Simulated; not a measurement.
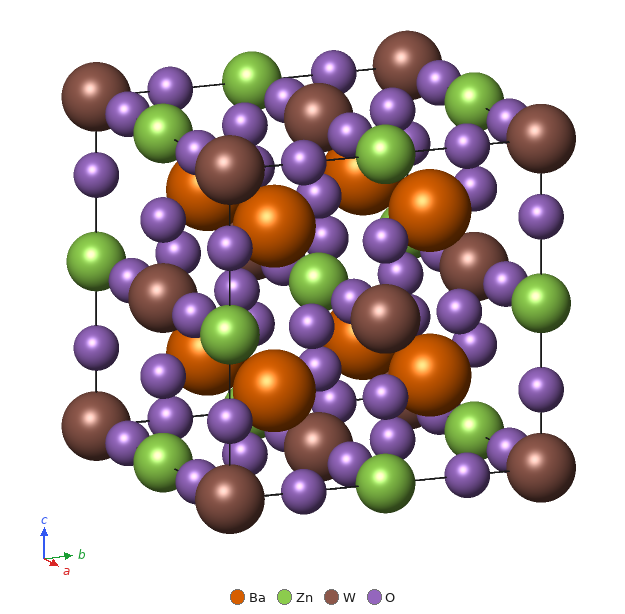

The crystal in a spheres-only representation, seen slightly off an axis. One conventional unit cell is framed, with atoms on its boundary repeated.

Ba$_{2}$ZnWO$_{6}$, double perovskite (elpasolite, K₂NaAlF₆ type), space group Fm-3m (No. 225), a = 8.126 Å, b = 8.126 Å, c = 8.126 Å, α = 90.00°, β = 90.00°, γ = 90.00°. Provenance: a structure as deposited in the Crystallography Open Database. Earlier steps of the study, as a rule a relaxation of our own, may have changed the cell and positions, so they can lie some per cent off the listed ones. It went into a calculation with the program.

This one geometry was computed with an electronic-structure code (DFT, plane waves, PAW) at five levels of theory: HSE06, PBE, r2SCAN, PBE with spin-orbit coupling and PBE0. It was relaxed beforehand with r2SCAN.

Q: Which level gives the highest pressure at this volume, and what does that say about its equilibrium volume?

A: Highest: PBE (4.1 GPa) and PBE with spin-orbit coupling (4.0 GPa), which points to the largest equilibrium volume. Lowest, with the smallest volume: HSE06 (-1.3 GPa) and PBE0 (-1.3 GPa). Levels within 0.5 GPa of each other can't be told apart.

Q: How does the band gap change with the level of theory?

A: PBE with spin-orbit coupling: a gap of 3.02 eV, indirect; PBE: a gap of 3.09 eV, indirect; r2SCAN: a gap of 3.43 eV, indirect; HSE06: a gap of 4.51 eV, indirect; PBE0: a gap of 5.27 eV, indirect.

Q: Collect the results in a table.

A:
| level | cutoff (eV) | k-mesh of the run's cell | gap (eV) | pressure (GPa) |
| --- | --- | --- | --- | --- |
| HSE06 | 420 | 4×4×4 | 4.51 | -1.3 |
| PBE | 420 | 6×6×6 | 3.09 | 4.1 |
| r2SCAN | 500 | 6×6×6 | 3.43 | 0.0 |
| PBE with spin-orbit coupling | 420 | 6×6×6 | 3.02 | 4.0 |
| PBE0 | 420 | 4×4×4 | 5.27 | -1.3 |

Gaps are taken on the k-mesh or band path of each run.

Run times: 5 timed runs behind this (inputs of 10 atoms) took 5.7 to 65 s of wall time each (median 9.3 s), on 2 threads of AMD EPYC 7R13 (Zen 3), plus one NVIDIA H100 GPU for 3 of the runs. Among them: PBE band structure, 5.7 s on 2 threads; r2SCAN single point, 6.9 s on 2 threads; PBE0 single point, 55 s on one NVIDIA H100 GPU, with 2 threads; HSE06 single point, 65 s on one NVIDIA H100 GPU, with 2 threads. The times give a sense of scale, and aren't a controlled comparison. The hosts were shared, and the program was a development build.
